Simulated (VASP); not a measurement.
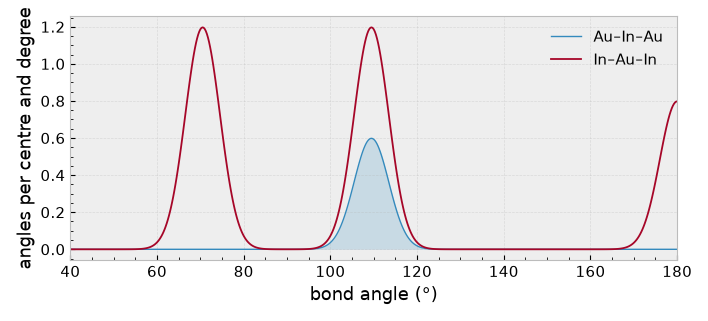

Bond-angle distributions computed from the structure of In2Au; each angle is a Gaussian of σ = 4.0°. Bonds counted: Au–In up to 3.25 Å. It is based on the end point of a relaxation with VASP, VASP Kohn-Sham DFT of a periodic cell, PBE, VASP PAW PBE potentials, gw.

> Where do the angles cluster?

Au–In–Au: 109° (6 per centre)
In–Au–In: 71° (12 per centre); 109° (12 per centre); 180° (4 per centre)

> What coordination geometry do the angles point to, counting the bonds named above alone?

In has 4 Au neighbours in a tetrahedral arrangement; Au has 8 In neighbours in a cubic arrangement.

The structure has space group Fm-3m (No. 225); other forms of this composition would give other results.

Run time: the PBE cell relaxation behind this (3 atoms in its input) took 10 min of wall time on one MPI rank of Intel Xeon Platinum 8259CL (Skylake/Cascade Lake). The host was shared with other jobs, which can slow a run.
